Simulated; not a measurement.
## Run report: WSe2, geometry relaxation (part 3 of 3)

The same run, continued: WSe2 (P1, 9 atoms in the cell); DFT r2SCAN, scalar-relativistic, plane waves, PAW, no spin polarisation; cutoff 500 eV, 6×6×1 k-mesh, Gaussian smearing of 0.05 eV. The structure derives from a Materials Project entry. It belongs to a series of runs on one base structure; here: all atoms moved at random, sigma 0.1 A a component; relaxed back.

Geometry of the input (Å; fractional positions):
```
3.3144  0.0000  0.0000
-1.6572  2.8704  0.0000
0.0000  0.0000  29.8001
W  0.6626  0.3467  0.0030
W  0.3161  0.6352  0.7729
W  0.3339  0.6844  0.2340
Se 0.3288  0.6663  0.0542
Se 0.6717  0.3824  0.8245
Se 0.6533  0.3212  0.2785
Se 0.3861  0.6782  0.9426
Se 0.6611  0.3031  0.7141
Se 0.6530  0.3158  0.1762
```

### Output, continued
```
  k-point 0: bands = ["-69.8524", "-69.8512", "-69.8512", "-42.3169", "-42.3168", "-42.3161", "-42.3161", "-42.3141", "-42.3141", "-42.3140", "-42.3140", "-42.3112", "-42.3112", "-42.3111", "-42.3111", "-42.2848", "-42.2848", "-42.2833", "-42.2833", "-42.2818", "-42.2817", "-42.2817", "-42.2817", "-42.2768", "-42.2768", "-42.2768", "-42.2768", "-42.2705", "-42.2679", "-42.2671", "-42.2670", "-42.2610", "-42.2610", "-33.4798", "-33.4782", "-33.4782", "-33.3701", "-33.3699", "-33.3691", "-33.3691", "-33.3690", "-33.3689", "-9.3630", "-9.3216", "-9.2813", "-8.0327", "-7.9576", "-7.8895", "-0.5975", "-0.3629", "-0.1167", "3.2612", "3.5183", "3.5190", "3.5211", "3.5219", "3.5238", "3.5247", "3.8095", "4.4516", "4.6797", "4.6816", "4.6888", "4.6906", "4.6967", "4.6987", "5.5896", "5.9451", "6.2011", "9.1392", "9.1409", "9.1503", "9.1511", "9.1588", "9.1592", "9.2959", "9.2970", "9.3335", "9.3352", "9.3625", "9.3647", "11.0182", "11.2104"]
  k-point 1: bands = ["-69.8498", "-69.8486", "-69.8486", "-42.3166", "-42.3163", "-42.3157", "-42.3150", "-42.3140", "-42.3140", "-42.3129", "-42.3129", "-42.3112", "-42.3112", "-42.3100", "-42.3100", "-42.2850", "-42.2849", "-42.2840", "-42.2834", "-42.2821", "-42.2821", "-42.2819", "-42.2819", "-42.2773", "-42.2773", "-42.2770", "-42.2770", "-42.2700", "-42.2673", "-42.2666", "-42.2665", "-42.2605", "-42.2604", "-33.4673", "-33.4658", "-33.4657", "-33.4287", "-33.4278", "-33.4277", "-33.3837", "-33.3827", "-33.3827", "-8.9504", "-8.9099", "-8.8704", "-7.8249", "-7.7573", "-7.6968", "-0.0874", "0.1415", "0.3866", "2.4413", "2.4520", "2.4631", "2.6988", "2.9991", "3.2260", "3.8937", "3.9011", "3.9085", "4.0776", "4.0902", "4.1012", "4.4869", "4.6419", "4.9055", "5.4559", "5.6104", "5.7003", "8.2531", "8.4165", "8.6154", "8.7706", "8.8357", "8.8837", "8.9088", "8.9272", "8.9935", "9.7282", "9.7670", "9.7972", "11.7103", "12.0485"]
  k-point 2: bands = ["-69.8446", "-69.8434", "-69.8434", "-42.3169", "-42.3161", "-42.3141", "-42.3141", "-42.3133", "-42.3127", "-42.3112", "-42.3112", "-42.3106", "-42.3105", "-42.3077", "-42.3077", "-42.2854", "-42.2854", "-42.2853", "-42.2836", "-42.2830", "-42.2829", "-42.2823", "-42.2822", "-42.2783", "-42.2782", "-42.2773", "-42.2773", "-42.2690", "-42.2661", "-42.2655", "-42.2654", "-42.2593", "-42.2593", "-33.5444", "-33.5435", "-33.5434", "-33.4423", "-33.4408", "-33.4407", "-33.4107", "-33.4097", "-33.4097", "-7.9618", "-7.9282", "-7.8957", "-7.3377", "-7.2926", "-7.2543", "0.3144", "0.3859", "0.4504", "1.2316", "1.3249", "1.5142", "1.5375", "1.6778", "1.6990", "3.2074", "3.2229", "3.2373", "3.8802", "4.0370", "4.2069", "4.6265", "4.6522", "4.6754", "4.7851", "4.8439", "4.8863", "8.2119", "8.4056", "8.4382", "8.4705", "8.5000", "8.6285", "9.3883", "9.6525", "9.9365", "10.4097", "10.4969", "10.5736", "12.3620", "12.5731"]
  k-point 19: bands = ["-69.8420", "-69.8408", "-69.8408", "-42.3172", "-42.3158", "-42.3143", "-42.3142", "-42.3121", "-42.3116", "-42.3111", "-42.3111", "-42.3095", "-42.3094", "-42.3066", "-42.3066", "-42.2861", "-42.2857", "-42.2855", "-42.2838", "-42.2834", "-42.2834", "-42.2825", "-42.2824", "-42.2787", "-42.2787", "-42.2774", "-42.2774", "-42.2685", "-42.2655", "-42.2650", "-42.2649", "-42.2587", "-42.2587", "-33.6014", "-33.6005", "-33.6005", "-33.4298", "-33.4282", "-33.4282", "-33.4241", "-33.4231", "-33.4231", "-7.3183", "-7.2992", "-7.2823", "-7.0361", "-7.0160", "-7.0009", "-0.5501", "-0.4967", "-0.4473", "0.7555", "0.7960", "0.8344", "1.5553", "1.7056", "1.8377", "2.8612", "2.8777", "2.8931", "3.7850", "3.8243", "3.8555", "4.9278", "4.9695", "5.0073", "5.0081", "5.0424", "5.0646", "8.5600", "8.5684", "8.5757", "8.8880", "8.9619", "9.0204", "9.8412", "10.0959", "10.4255", "10.5930", "10.7034", "10.7190", "10.8040", "10.9254"]
--- Relaxed structure (6 steps of the walk, 5 accepted, 1 SCFs on fresh bases) ---
  F+E_penalty+E_count = -64066.11905880 eV   max|allowed force component| = 3.472e-3 eV/Å   (the final SCF, on the basis selected at the relaxed cell)
  cell:  # Å, volume = 284.4256 Å³
    - [3.3151956648758545, 9.890118041186124e-5, 0.00930976823787245]
    - [-1.6575121814532137, 2.8707855919107823, -0.010920177231340675]
    - [0.08370441566695998, -0.06504595005610746, 29.88524049425615]
  atoms:
    - { symbol: W, position: [0.6680953682605612, 0.3342916487510376, -3.983846244042461e-5] }
    - { symbol: W, position: [0.3373511870893565, 0.6599214894861649, 0.7706969260158374] }
    - { symbol: W, position: [0.3278659803202385, 0.672417559632852, 0.22934359880124472] }
    - { symbol: Se, position: [0.33318569851211155, 0.6701722698341553, 0.05556762199307445] }
    - { symbol: Se, position: [0.6691451430447942, 0.32910961580065723, 0.8263077323791398] }
    - { symbol: Se, position: [0.659662575102604, 0.3417049857313975, 0.28491345812464175] }
    - { symbol: Se, position: [0.3361936226032614, 0.6650085702324037, 0.9443524074007332] }
    - { symbol: Se, position: [0.6723028504396559, 0.32411605534001164, 0.7151258671491656] }
    - { symbol: Se, position: [0.6628642413274166, 0.33659113849131894, 0.17373222669860347] }
```

### Trajectory as extended XYZ (Å, eV, eV/Å), 7 frames, from step=1 to step=7
```
9
Lattice="3.3144 0.0000 0.0000 -1.6572 2.8704 0.0000 0.0000 0.0000 29.8001" Properties=species:S:1:pos:R:3:forces:R:3 step=1 energy=-64063.96109 pressure_GPa=5.46
W     1.6217    0.9951    0.0896    1.5437  -0.5812  -3.7109
W    -0.0051    1.8234   23.0336   -0.7091   2.5046  -3.9573
W    -0.0275    1.9644    6.9719    0.1475  -2.6026  -7.3496
Se   -0.0143    1.9126    1.6158   -0.3154   0.4223   2.3065
Se    1.5926    1.0977   24.5699    0.9851  -2.3323   2.8621
Se    1.6330    0.9220    8.2989   -0.0653   1.8029   7.4190
Se    0.1559    1.9468   28.0887   -1.2379   0.1608   1.4152
Se    1.6888    0.8701   21.2804   -0.2658  -0.1759   1.0968
Se    1.6411    0.9063    5.2517   -0.0829   0.8014  -0.0820
9
Lattice="3.3177 0.0016 0.0153 -1.6575 2.8711 -0.0176 0.1374 -0.1038 29.9955" Properties=species:S:1:pos:R:3:forces:R:3 step=2 energy=-64066.02849 pressure_GPa=-0.01
W     1.6893    0.9828   -0.0174    0.1614  -0.0064   0.8793
W     0.0974    1.8213   23.0845   -0.0954  -0.0896   0.8911
W     0.0105    1.8901    6.8589   -0.0452  -0.2999   0.8922
Se    0.0045    1.9221    1.6685    0.1497   0.1795  -0.5085
Se    1.7290    0.9309   24.7910    0.1811  -0.4667  -0.4582
Se    1.6700    0.9105    8.5527   -0.0651   0.2573  -0.2916
Se    0.2101    1.8494   28.3304   -0.3198  -0.1735  -0.3672
Se    1.7733    0.8024   21.4620   -0.0761   0.5530  -0.4305
Se    1.6656    0.9244    5.2460    0.1093   0.0462  -0.6068
9
Lattice="3.3126 -0.0005 0.0112 -1.6568 2.8702 -0.0135 0.1010 -0.0823 29.8955" Properties=species:S:1:pos:R:3:forces:R:3 step=3 energy=-64066.11872 pressure_GPa=0.05
W     1.6719    0.9705    0.0079    0.0064   0.0036  -0.0030
W     0.0873    1.8338   23.0293   -0.0038  -0.0051  -0.0042
W    -0.0026    1.8969    6.8510   -0.0055  -0.0079  -0.0033
Se    0.0103    1.9321    1.6618   -0.0027  -0.0022   0.0048
Se    1.7378    0.8817   24.6999    0.0045  -0.0039   0.0043
Se    1.6479    0.9438    8.5205    0.0025   0.0052   0.0008
Se    0.1227    1.8412   28.2329   -0.0070  -0.0044  -0.0044
Se    1.7490    0.8712   21.3760    0.0029   0.0084   0.0016
Se    1.6591    0.9348    5.1964    0.0026   0.0063   0.0034
9
Lattice="3.3189 0.0009 0.0099 -1.6587 2.8719 -0.0117 0.0894 -0.0701 29.8909" Properties=species:S:1:pos:R:3:forces:R:3 step=4 energy=-64066.11850 pressure_GPa=-0.03 accepted=F
W     1.6661    0.9636   -0.0001   -0.0107  -0.0084  -0.0006
W     0.0898    1.8422   23.0318    0.0082   0.0055  -0.0026
W    -0.0061    1.9114    6.8530    0.0069   0.0122  -0.0009
Se    0.0016    1.9239    1.6524    0.0026   0.0024   0.0230
Se    1.7449    0.8893   24.6988   -0.0042  -0.0005   0.0225
Se    1.6485    0.9591    8.5190   -0.0024  -0.0058   0.0189
Se    0.1002    1.8459   28.2239    0.0068   0.0050  -0.0210
Se    1.7544    0.8821   21.3803   -0.0021  -0.0055  -0.0193
Se    1.6587    0.9513    5.2002   -0.0050  -0.0047  -0.0200
9
Lattice="3.3148 0.0000 0.0102 -1.6574 2.8707 -0.0121 0.0916 -0.0731 29.8901" Properties=species:S:1:pos:R:3:forces:R:3 step=5 energy=-64066.11887 pressure_GPa=0.00
W     1.6684    0.9666    0.0048   -0.0013  -0.0011  -0.0016
W     0.0861    1.8400   23.0283    0.0009  -0.0002  -0.0019
W    -0.0054    1.9049    6.8505    0.0000   0.0007  -0.0027
Se    0.0058    1.9276    1.6592    0.0005  -0.0018   0.0008
Se    1.7384    0.8873   24.6977    0.0021  -0.0019   0.0023
Se    1.6468    0.9521    8.5186    0.0015  -0.0004   0.0033
Se    0.1077    1.8464   28.2255   -0.0015   0.0009  -0.0002
Se    1.7486    0.8788   21.3749   -0.0004   0.0016   0.0005
Se    1.6573    0.9438    5.1959   -0.0018   0.0021  -0.0006
9
Lattice="3.3152 0.0001 0.0093 -1.6575 2.8708 -0.0109 0.0837 -0.0650 29.8852" Properties=species:S:1:pos:R:3:forces:R:3 step=6 energy=-64066.11895 pressure_GPa=-0.00
W     1.6608    0.9597    0.0014   -0.0034  -0.0016   0.0000
W     0.0891    1.8444   23.0284    0.0019   0.0006  -0.0004
W    -0.0084    1.9155    6.8497    0.0014   0.0035  -0.0005
Se   -0.0016    1.9203    1.6564    0.0015  -0.0016   0.0010
Se    1.7420    0.8911   24.6970    0.0006  -0.0001   0.0011
Se    1.6444    0.9625    8.5171    0.0012  -0.0025   0.0015
Se    0.0913    1.8477   28.2181    0.0012   0.0026  -0.0004
Se    1.7514    0.8840   21.3744   -0.0013  -0.0010  -0.0009
Se    1.6542    0.9550    5.1945   -0.0031   0.0001  -0.0013
9
Lattice="3.3152 0.0001 0.0093 -1.6575 2.8708 -0.0109 0.0837 -0.0650 29.8852" Properties=species:S:1:pos:R:3:forces:R:3 step=7 energy=-64066.11906 pressure_GPa=-0.00
W     1.6608    0.9597    0.0014   -0.0033  -0.0016   0.0000
W     0.0891    1.8444   23.0284    0.0019   0.0006  -0.0004
W    -0.0084    1.9155    6.8497    0.0014   0.0035  -0.0005
Se   -0.0016    1.9203    1.6564    0.0015  -0.0016   0.0009
Se    1.7420    0.8911   24.6970    0.0006  -0.0001   0.0011
Se    1.6444    0.9625    8.5171    0.0012  -0.0025   0.0015
Se    0.0913    1.8477   28.2181    0.0012   0.0026  -0.0004
Se    1.7514    0.8840   21.3744   -0.0013  -0.0010  -0.0009
Se    1.6542    0.9550    5.1945   -0.0031   0.0001  -0.0013
```

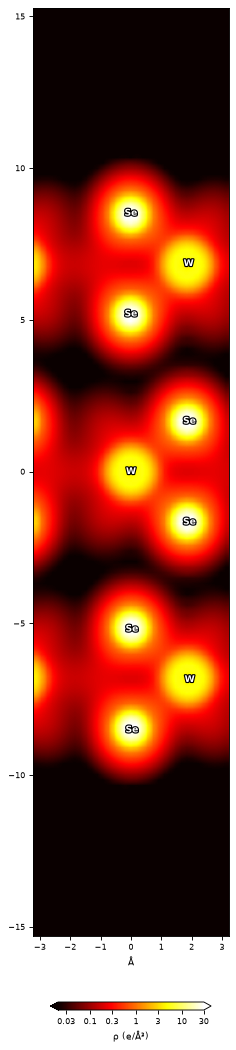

Valence charge density (pseudo) on the (010) plane of the conventional cell. W–Se (2.53 Å): the density is about 0.56 e/Å³ at the midpoint. The density dies away to nearly zero in the voids. In a PAW calculation such maps are meaningful between the atoms, not at the nuclei.

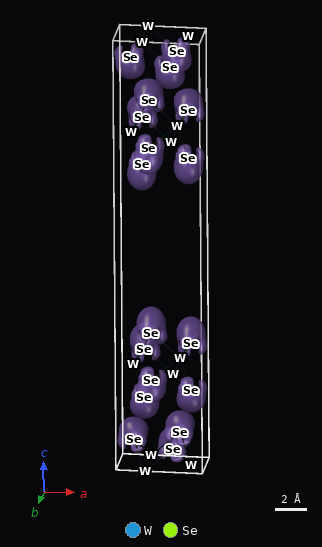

Isosurface of the ELF at 0.75 (purple), seen at an oblique angle. Only the valence region is drawn (cores and ρ < 0.01 e/Å³ removed). Sticks mark near contacts. The outline is the cell set on symmetry axes. Values along some short contacts: W–Se (2.53 Å): the ELF is about 0.55 at the midpoint.

### Summary

| quantity | value |
| --- | --- |
| outcome | converged |
| space group (tolerance 0.01 Å) | P1 (1) |
| electrons treated | 138 |
| free energy | −64066.1191 eV |
| Fermi energy | 6.954 eV |
| gap on the k-point mesh | 1.51 eV |
| pressure | 0.00 GPa |
| final volume | 284.43 Å³ |
| largest force (length of the vector) at the end | 0.004 eV/Å |
| final cell | a = 3.315 Å, b = 3.315 Å, c = 29.885 Å, α = 90.38°, β = 89.68°, γ = 120.00° |
| wall time | 14 min (CPU time 26 min) |
| peak memory | 1.3 GiB |

### Remarks

Warnings of the run: the exchange-correlation potential is rough where the density is thin. Spin–orbit coupling is left out, which matters for W.

Hardware: 2 threads of Intel Xeon at 2.5 GHz (Skylake/Cascade Lake). The host was shared, and the program was a development build.
